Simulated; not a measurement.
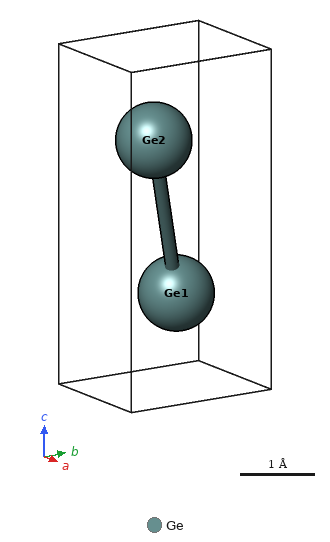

**Figure 1.** The structure (ball-and-stick view of the cell of the calculation, seen slightly off an axis; atoms are numbered from 1 in the order of the input). Near neighbours in the crystal (not all of them lie inside the picture): Ge has 12 Ge at 2.90 to 2.97 Å.

**Two runs on Ge**

System: Ge (2 atoms in the cell).
Method of run A: Kohn-Sham DFT of a periodic cell, LDA, built-in PAW, no spin polarisation.

The structure derives from a Materials Project entry. Text and figures count atoms from 1; the logs count them from 0 in places.

**Input, run A**
```yaml
crystal:
  lattice:
    - [1.4780656917, -2.5772750611, 0.0]
    - [1.4780656917, 2.5772750611, 0.0]
    - [0.0, 0.0, 4.6958660032]
  atoms:
    - { symbol: Ge, position: [0.33344663, 0.66655337, 0.25] }
    - { symbol: Ge, position: [0.66655337, 0.33344663, 0.75] }
hamiltonian:
  xc: lda
  pseudopotentials: { kind: paw }
kpoints:
  mp_grid: { grid: [10, 10, 6] }
scf:
  occupations: { method: fermi_dirac, width: 0.05 }
output:
  forces: true
  stress: true
  eigenvalues: true
```

Launched with:
```bash
dft run input.yaml --threads 2 --pin off --max-ram 5632MiB --backend cpu --events-out ev --progress --plain --runs-dir out
```

Hardware: 2 threads of Intel Xeon @ 2.50GHz (Skylake/Cascade Lake), 189 GiB of memory available, shared host.

**Output, shortened to warnings, some set-up lines, iterations and results (run A)**
```
Basis set: ecut = 420 eV, 687 PW (Γ)
Symmetry: 8 space group operations
k-points: 124 of 600
Initial density: superposition of atomic densities (neutral atoms: chi_scale 0, normalization atom), corrected by the library's trained network
[...]
SCF iter   1: F=—  HF=-8430.848349 eV  |F-HF|=—  |Δ(HF+E_count)|=         —  Δρ=5.51e-3  dr2=5.47e-3  ethr=1.77e-3  ⟨swp⟩=5.0  Hψ=9125  notcnv=0
SCF iter   2: F=—  HF=-8430.846029 eV  |F-HF|=—  |Δ(HF+E_count)|=   2.32e-3  Δρ=3.04e-3  dr2=2.53e-3  ethr=1.96e-5  ⟨swp⟩=2.6  Hψ=4949  notcnv=0
SCF iter   3: F=—  HF=-8430.845202 eV  |F-HF|=—  |Δ(HF+E_count)|=   8.27e-4  Δρ=8.86e-4  dr2=1.03e-4  ethr=9.02e-6  ⟨swp⟩=3.0  Hψ=3941  notcnv=0
SCF iter   4: F=—  HF=-8430.845072 eV  |F-HF|=—  |Δ(HF+E_count)|=   1.30e-4  Δρ=8.52e-5  dr2=9.44e-7  ethr=3.67e-7  ⟨swp⟩=2.0  Hψ=3688  notcnv=0
SCF iter   5: F=—  HF=-8430.845071 eV  |F-HF|=—  |Δ(HF+E_count)|=   9.93e-7  Δρ=1.43e-5  dr2=3.90e-8  ethr=3.37e-9  ⟨swp⟩=2.0  Hψ=3903  notcnv=0
SCF iter   6: F=-8430.845071 eV  HF=-8430.845071 eV  |F-HF|=6.00e-11  |Δ(HF+E_count)|=   6.24e-9  Δρ=9.13e-7  dr2=1.20e-10  ethr=1.39e-10  ⟨swp⟩=1.8  Hψ=7011  notcnv=0
SCF 1 converged in 6 iterations: F = -8430.845071 eV  dr2 = 1.20e-10
SCF converged after 6 iterations
Free energy (F): -8430.845071 eV
Harris-Foulkes:  -8430.845071 eV  (|F-HF|=6.00e-11)
Internal energy: -8430.836614 eV  (E = F + TS)
E sigma→0 (E₀):  -8430.840842 eV
Entropy (-TS):   -0.008457 eV (-4.228 meV/atom)
Fermi energy:    11.483074 eV
--- Per-component energies (eV) ---
  E_band       = -215.115538
  E_kinetic    = 223.144008
  E_local      = -4178.945369  (includes V_loc(G=0)·N_el)
  E_nonlocal   = 836.003114
  E_hartree    = 1827.865620
  E_xc         = -151.655269
  E_vxc        = -131.615666  (∫ρ·V_xc dr)
  E_paw        = -3874.737531  (= ΣΔE_a)
  E_vpaw       = -619.433737  (= ΣTr[D̂ρ^β])
  E_aug_tail   = 0.000583  (compensation charges beyond the density's cutoff)
  E_ewald      = -3116.328422
  E_core_change = 3.816652  (= ΣΔE_core)
  E_smearing   = -0.008457  (= −TS)
  E_closure    = -0.000000  (closes the sum)
  Σ components = -8430.845071   (vs F -8430.845071, Δ=0.00e0)
--- Forces (eV/Å), atoms counted from 1 ---
  atom   1  Ge     0.00000000    -0.00017383     0.00000000
  atom   2  Ge     0.00000000     0.00017383     0.00000000
  max |Σ_I F_I| component: 5.42e-20 eV/Å
--- Stress (GPa, compression-positive) ---
       -0.588844       0.000000       0.000000
        0.000000      -0.333429       0.000000
        0.000000       0.000000       2.018213
  P = ⅓ Tr σ = 0.3653 GPa (3.653 kbar)
```

Run B used a changed input.

**The two runs side by side**

| quantity | run A | run B |
| --- | --- | --- |
| outcome | converged | converged |
| free energy per atom (eV) | −4215.4225 | −4302.3275 |
| energy per atom, smearing taken to zero (eV) | −4215.4204 | −4302.3251 |
| gap on the mesh (eV) | 0.00 | 0.00 |
| pressure (GPa) | 0.37 | 3.80 |
| largest force (eV/Å) | 0.000 | 0.001 |
| SCF iterations | 6 | 6 |
| irreducible k-points | 124 | 124 |
| plane waves at Γ | 687 | 929 |
| wall time (shared host) | 3.9 s | 16 s |

What was changed in the input?

The change (lines with − go, lines with + come):
```diff
-  xc: lda
+  xc: r2scan
```

The total energies belong to different methods, so their difference says nothing on which is more stable or more accurate. The pressure goes from 0.37 to 3.80 GPa. The functional changes from LDA to r2SCAN. The number of SCF iterations is the same. The default cutoff goes from 420 to 500 eV with the change. The plane waves at Γ go from 687 to 929. On the same kind of shared host run B took about 4.1 times as long.

**Output, shortened to warnings, some set-up lines, iterations and results (run B)**
```
Basis set: ecut = 500 eV, 929 PW (Γ), exchange–correlation on 96×96×144 points (64 copies of the dense FFT grid, shifted against one another)
Symmetry: 8 space group operations
k-points: 124 of 600
Initial density: superposition of atomic densities (neutral atoms: chi_scale 0, normalization atom), corrected by the library's trained network
[...]
SCF iter   1: F=—  HF=-8604.637371 eV  |F-HF|=—  |Δ(HF+E_count)|=         —  Δρ=7.01e-3  dr2=5.62e-3  dr2_τ=9.50e-4  ethr=1.77e-3  ⟨swp⟩=5.2  Hψ=9185  notcnv=0
SCF iter   2: F=—  HF=-8604.653136 eV  |F-HF|=—  |Δ(HF+E_count)|=   1.58e-2  Δρ=2.53e-3  dr2=1.03e-3  dr2_τ=1.94e-5  ethr=2.01e-5  ⟨swp⟩=2.0  Hψ=5423  notcnv=0  defer=33
SCF iter   3: F=—  HF=-8604.654375 eV  |F-HF|=—  |Δ(HF+E_count)|=   1.24e-3  Δρ=1.37e-3  dr2=3.12e-4  dr2_τ=4.08e-6  ethr=3.67e-6  ⟨swp⟩=2.0  Hψ=2677  notcnv=0  defer=33
SCF iter   4: F=—  HF=-8604.654950 eV  |F-HF|=—  |Δ(HF+E_count)|=   5.75e-4  Δρ=7.47e-5  dr2=1.40e-6  dr2_τ=9.84e-9  ethr=1.12e-6  ⟨swp⟩=2.0  Hψ=2699  notcnv=0  defer=33
SCF iter   5: F=—  HF=-8604.654953 eV  |F-HF|=—  |Δ(HF+E_count)|=   2.38e-6  Δρ=1.03e-5  dr2=2.98e-8  dr2_τ=5.08e-10  ethr=5.00e-9  ⟨swp⟩=3.0  Hψ=3972  notcnv=0  defer=33
SCF iter   6: F=-8604.654953 eV  HF=-8604.654953 eV  |F-HF|=1.40e-9  |Δ(HF+E_count)|=   9.62e-8  Δρ=1.57e-6  dr2=7.11e-10  dr2_τ=2.66e-11  ethr=1.07e-10  ⟨swp⟩=2.9  Hψ=7967  …
SCF 1 converged in 6 iterations: F = -8604.654953 eV  dr2 = 7.11e-10
SCF converged after 6 iterations
Free energy (F): -8604.654953 eV
Harris-Foulkes:  -8604.654953 eV  (|F-HF|=1.40e-9)
Internal energy: -8604.645388 eV  (E = F + TS)
E sigma→0 (E₀):  -8604.650170 eV
Entropy (-TS):   -0.009565 eV (-4.783 meV/atom)
Fermi energy:    11.701991 eV
--- Per-component energies (eV) ---
  E_band       = -223.347062
  E_kinetic    = 220.965762
  E_local      = -4170.500469  (includes V_loc(G=0)·N_el)
  E_nonlocal   = 833.070788
  E_hartree    = 1829.448139
  E_xc         = -138.594049
  E_vxc        = -137.183583  (∫ρ·V_xc dr)
  E_paw        = -4060.535641  (= ΣΔE_a)
  E_vpaw       = -636.768388  (= ΣTr[D̂ρ^β])
  E_aug_tail   = 0.000037  (compensation charges beyond the density's cutoff)
  E_vtau       = 8.172946  (kinetic-family band-sum trace: ∫τ·v_τ [+ j·A + Jᵃ·Aᵃ] dr)
  E_ewald      = -3116.328422
  E_core_change = -2.171532  (= ΣΔE_core)
  E_smearing   = -0.009565  (= −TS)
  E_closure    = 0.000000  (closes the sum)
  Σ components = -8604.654953   (vs F -8604.654953, Δ=0.00e0)
--- Forces (eV/Å), atoms counted from 1 ---
  atom   1  Ge     0.00000000     0.00118117     0.00000000
  atom   2  Ge     0.00000000    -0.00118117     0.00000000
  max |Σ_I F_I| component: 2.17e-19 eV/Å
--- Stress (GPa, compression-positive) ---
        2.558961       0.000000       0.000000
        0.000000       3.023182       0.000000
        0.000000       0.000000       5.828132
  P = ⅓ Tr σ = 3.8034 GPa (38.034 kbar)
```
